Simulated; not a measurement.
# Single-point calculation of Ag3SI

Ag3SI (R3, 5 atoms in the cell), computed with DFT PBEsol, scalar-relativistic, plane waves, PAW, no spin polarisation.

The structure derives from an entry of the Crystallography Open Database. Figures and captions count atoms from 1; the log counts them from 0 in places.

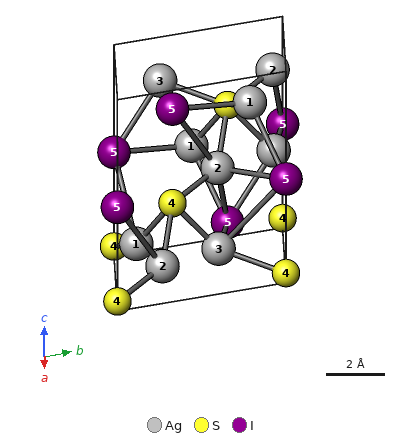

The structure as given in the input (ball-and-stick view of the cell 3 times as large as that of the calculation, set on its symmetry axes, seen at an oblique angle; atoms are numbered from 1 in the order of the input).

Input file
```yaml
crystal:
  lattice:
    - [3.4030476106, 1.964750454, 2.5397666667]
    - [-3.4030476106, 1.964750454, 2.5397666667]
    - [0.0, -3.9295009081, 2.5397666666]
  atoms:
    - { symbol: Ag, position: [0.5384896413, 0.8742060627, 0.0195575861] }
    - { symbol: Ag, position: [0.0195575861, 0.5384896413, 0.8742060627] }
    - { symbol: Ag, position: [0.8742060627, 0.0195575861, 0.5384896413] }
    - { symbol: S, position: [0.0456492401, 0.0456492401, 0.0456492401] }
    - { symbol: I, position: [0.4909974698, 0.4909974698, 0.4909974698] }
basis:
  ecutwfc: 420
kpoints:
  mp_grid: { grid: [9, 9, 9] }
hamiltonian:
  xc: pbesol
scf:
  occupations: { method: gaussian, width: 0.05 }
output:
  forces: true
  stress: true
  eigenvalues: true
```

Launch command:
```bash
dft run input.yaml --threads 1 --pin off --max-ram 2048MiB --backend cpu --events-out ev --progress --plain --runs-dir out
```

Log
```
Engine: dft, x86_64-unknown-linux-gnu
Pseudopotentials: kind: paw
Pseudopotential: Ag, paw, valence charge 19, recommended cutoff 420 eV (normal), Ag.paw
Pseudopotential: S, paw, valence charge 6, recommended cutoff 420 eV (normal), S.paw
Pseudopotential: I, paw, valence charge 17, recommended cutoff 420 eV (normal), I.paw
Functional definition: PBEsol
  exchange = pbesol_x
  correlation = pbesol_c
Crystal: 5 atoms, lattice volume = 101.887 Å³
Basis set: ecut = 420 eV, 1989 PW (Γ), exchange–correlation on 64×64×64 points (8 copies of the dense FFT grid, shifted against one another)
Bands: 48, of which v1, the nominal top of the filled ones, is band 40 counted from 1 (39 counted from 0)
Symmetry: 3 space group operations
Space group: R3 (ITA 146), of the structure as read, at distance tolerance 4.7e-5 Å
k-points: 125 of 729 (time reversal used)
Non-local potential: Ag, projectors of the file, l = 0: 3, l = 1: 2, l = 2: 2, l = 3: 1
Non-local potential: S, projectors of the file, l = 0: 2, l = 1: 2, l = 2: 2
Non-local potential: I, projectors of the file, l = 0: 2, l = 1: 2, l = 2: 2, l = 3: 2
PAW form: soft (Blöchl's): semilocal exchange-correlation on the pseudo side does not see the compensation charge
PAW frozen core: Ag, regenerated for the run's functional, and the local potential with it (the file was generated under x = pbe(κ = 0.804, μ = 0.2195149727645171), c = pbe(β = 0.06672455060314922))
PAW frozen core: S, regenerated for the run's functional, and the local potential with it (the file was generated under x = pbe(κ = 0.804, μ = 0.2195149727645171), c = pbe(β = 0.06672455060314922))
PAW frozen core: I, regenerated for the run's functional, and the local potential with it (the file was generated under x = pbe(κ = 0.804, μ = 0.2195149727645171), c = pbe(β = 0.06672455060314922))
PAW one-centre angular grid: Ag, 590 points (default); XC on 64 Gauss nodes
PAW one-centre angular grid: S, 110 points (default); XC on 64 Gauss nodes
PAW one-centre angular grid: I, 590 points (default); XC on 64 Gauss nodes
Initial density: superposition of atomic densities (neutral atoms: chi_scale 0, normalization atom), corrected by the library's trained network
Initial wavefunctions: pseudopotential atomic-orbital guess
Functional: x = pbesol(κ = 0.804, μ = 0.12345679012345678), c = pbesol(β = 0.046)
SCF iter   1: F=—  HF=-30884.029943 eV  |F-HF|=—  |Δ(HF+E_count)|=         —  Δρ=7.54e-3  dr2=6.52e-2  ethr=1.77e-3  ⟨swp⟩=7.7  Hψ=24503  notcnv=0  defer=50
preconditioner: auto → Resta (q_TF=auto, 2.621 Å⁻¹)  ε∞=7.5  [insulator: Δε(μ)=0.514 eV  Ē_g=9.805 eV  σ=0.050 eV  W_gap=1.00  n_scr=26 (ndim 8)  ℏωp=25.0 eV  f_vac=0.028  D(μ)=0.00/eV (n_scr^D=0)  ε∞_Penn≈7.5]
SCF iter   2: F=—  HF=-30884.012963 eV  |F-HF|=—  |Δ(HF+E_count)|=   1.70e-2  Δρ=2.43e-3  dr2=8.08e-3  ethr=8.15e-5  ⟨swp⟩=2.0  Hψ=10212  notcnv=0  defer=319
SCF iter   3: F=—  HF=-30884.011005 eV  |F-HF|=—  |Δ(HF+E_count)|=   1.96e-3  Δρ=9.01e-4  dr2=1.01e-3  ethr=1.01e-5  ⟨swp⟩=2.0  Hψ=8476  notcnv=0  defer=194
automatic band count: iteration 3 solves 47 bands in place of 48: the levels show a gap, and the empty bands left out lie too high to hold charge; the band table lists the bands solved (type scf.n_extra_bands for more)
SCF iter   4: F=—  HF=-30884.010817 eV  |F-HF|=—  |Δ(HF+E_count)|=   1.88e-4  Δρ=2.48e-4  dr2=8.21e-5  ethr=1.26e-6  ⟨swp⟩=2.3  Hψ=8448  notcnv=0  defer=194
SCF iter   5: F=—  HF=-30884.010779 eV  |F-HF|=—  |Δ(HF+E_count)|=   3.83e-5  Δρ=6.51e-5  dr2=5.66e-6  ethr=1.03e-7  ⟨swp⟩=2.0  Hψ=8484  notcnv=0  defer=194
SCF iter   6: F=—  HF=-30884.010781 eV  |F-HF|=—  |Δ(HF+E_count)|=   2.52e-6  Δρ=1.42e-5  dr2=2.81e-7  ethr=7.08e-9  ⟨swp⟩=2.0  Hψ=8262  notcnv=0  defer=194
SCF iter   7: F=-30884.010781 eV  HF=-30884.010781 eV  |F-HF|=1.32e-9  |Δ(HF+E_count)|=   1.49e-7  Δρ=4.92e-6  dr2=1.99e-8  ethr=1.25e-10  ⟨swp⟩=9.3  Hψ=23074  notcnv=0
SCF 1 converged in 7 iterations: F = -30884.010781 eV  dr2 = 1.99e-8
  greatest PAW one-centre occupation: 1.001 electrons in one spin orbital (limit 2), on the Ag atom at site 2 (counted from 0), in its partial waves of l = 0
SCF converged after 7 iterations
Free energy (F): -30884.010781 eV
Harris-Foulkes:  -30884.010781 eV  (|F-HF|=1.32e-9)
Internal energy: -30884.010781 eV  (E = F + TS)
E sigma→0 (E₀):  -30884.010781 eV
Fermi energy:    12.938995 eV
--- Per-component energies (eV) ---
  E_band       = -1188.621307
  E_kinetic    = 1885.829667
  E_local      = -10078.048945  (includes V_loc(G=0)·N_el)
  E_nonlocal   = 191.645691
  E_hartree    = 4696.254727
  E_xc         = -775.362452
  E_vxc        = -920.303838  (∫ρ·V_xc dr)
  E_paw        = -16827.831705  (= ΣΔE_a)
  E_vpaw       = -1660.255395  (= ΣTr[D̂ρ^β])
  E_aug_tail   = 0.000943  (compensation charges beyond the density's cutoff)
  E_ewald      = -9977.941017
  E_core_change = 1.442309  (= ΣΔE_core)
  E_smearing   = -0.000000  (= −TS)
  E_closure    = -0.000000  (closes the sum)
  Σ components = -30884.010781   (vs F -30884.010781, Δ=0.00e0)
--- Forces (eV/Å), atoms counted from 1 ---
  atom   1  Ag    -0.21665751    -0.13632848    -0.14735022
  atom   2  Ag     0.22639268    -0.11946667    -0.14735022
  atom   3  Ag    -0.00973517     0.25579515    -0.14735022
  atom   4  S      0.00000000    -0.00000000     0.82326060
  atom   5  I     -0.00000000     0.00000000    -0.38112310
  max |Σ_I F_I| component: 8.68e-5 eV/Å
--- Stress (GPa, compression-positive) ---
        5.437111       0.000000      -0.000000
       -0.000000       5.437111      -0.000000
       -0.000000      -0.000000      10.854310
  P = ⅓ Tr σ = 7.2428 GPa (72.428 kbar)
--- Band table (eV; the first three rows and the last of 125) ---
  k-point 0: bands = ["-78.7090", "-78.6992", "-78.6992", "-42.2931", "-42.2931", "-42.2847", "-42.2173", "-42.2173", "-42.2062", "-42.2059", "-42.2059", "-42.1983", "-32.5982", "-32.5982", "-32.5972", "-32.5963", "-32.5963", "-1.3438", "-0.3245", "7.1308", "7.1308", "7.1331", "7.6048", "7.6383", "7.6383", "8.2027", "8.2027", "8.2632", "8.7001", "8.7001", "8.8009", "9.2830", "9.2830", "9.3791", "9.8207", "9.8207", "9.9418", "12.0913", "12.0913", "12.2665", "13.1887", "14.6274", "14.6274", "19.1184", "19.6661", "19.6661", "20.5401"]
  k-point 1: bands = ["-78.7088", "-78.7001", "-78.6986", "-42.2993", "-42.2886", "-42.2819", "-42.2206", "-42.2158", "-42.2083", "-42.2056", "-42.2042", "-42.1975", "-32.5982", "-32.5982", "-32.5972", "-32.5963", "-32.5962", "-1.3025", "-0.3344", "6.9011", "7.0911", "7.2953", "7.5432", "7.6225", "7.7039", "8.0967", "8.1831", "8.2550", "8.6033", "8.7665", "8.8660", "9.2382", "9.3078", "9.3816", "9.7453", "9.9103", "10.0697", "11.7867", "12.0671", "12.2960", "13.5278", "14.6406", "15.0020", "18.8247", "19.4569", "19.5620", "19.9891"]
  k-point 2: bands = ["-78.7083", "-78.7011", "-78.6981", "-42.3047", "-42.2876", "-42.2746", "-42.2252", "-42.2156", "-42.2105", "-42.2049", "-42.2031", "-42.1957", "-32.5982", "-32.5982", "-32.5972", "-32.5962", "-32.5962", "-1.1866", "-0.3697", "6.6655", "6.9794", "7.3127", "7.4132", "7.5787", "7.7373", "7.9891", "8.1514", "8.3456", "8.4849", "8.8308", "8.9255", "9.2013", "9.3287", "9.4365", "9.7666", "9.9155", "10.3180", "11.4296", "11.9431", "12.2217", "14.2279", "14.8447", "15.7736", "18.1604", "18.9606", "19.1928", "19.7137"]
  k-point 124: bands = ["-78.7037", "-78.7028", "-78.7010", "-42.3247", "-42.2599", "-42.2555", "-42.2479", "-42.2283", "-42.2250", "-42.1972", "-42.1922", "-42.1919", "-32.5982", "-32.5982", "-32.5973", "-32.5962", "-32.5961", "-0.4889", "-0.3326", "6.1347", "6.2794", "6.4426", "7.5923", "7.7099", "7.8335", "8.2251", "8.2758", "8.4641", "8.6987", "8.7485", "8.9565", "9.0200", "9.0647", "9.2384", "9.4901", "9.5411", "9.6715", "10.6125", "10.8272", "11.1309", "16.7543", "16.9669", "17.4538", "18.7734", "19.1820", "19.8710", "20.8471"]
```

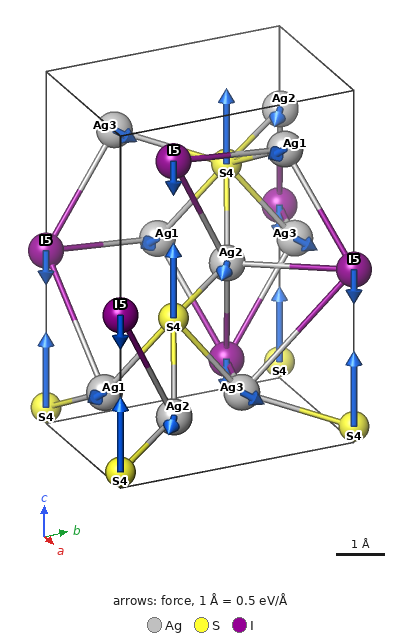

Forces on the atoms as blue arrows (ball-and-stick view of the cell 3 times as large as that of the calculation, set on its symmetry axes, seen slightly off an axis; atoms are numbered from 1 in the order of the input). The largest act on S4 (0.82 eV/Å); I5 (0.38 eV/Å); all 3 Ag atoms (0.30 eV/Å). The geometry is not a stationary point of this energy.

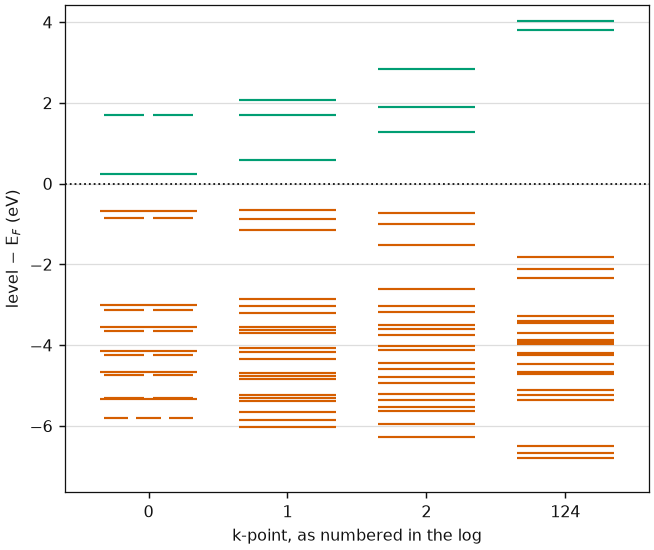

Kohn–Sham levels near the Fermi level (dotted) at the few k-points that the log prints; levels within 0.02 eV of each other stand side by side. Among these points the highest filled and lowest empty levels are 0.89 eV apart; the gap on the full mesh, 0.51 eV, has an edge at a point that isn't printed.

Key numbers

| quantity | value |
| --- | --- |
| outcome | converged |
| space group (tolerance 0.01 Å) | R3 (146) |
| electrons treated | 80 |
| free energy | −30884.0108 eV |
| Fermi energy | 12.939 eV |
| gap on the k-point mesh | 0.51 eV |
| pressure | 7.24 GPa |
| largest force (length of the vector) | 0.823 eV/Å |
| hardware | 1 thread of AMD EPYC (Zen 5), 32 GiB of memory available, shared host |
| wall time | 13 s |
| peak memory | 0.71 GiB |
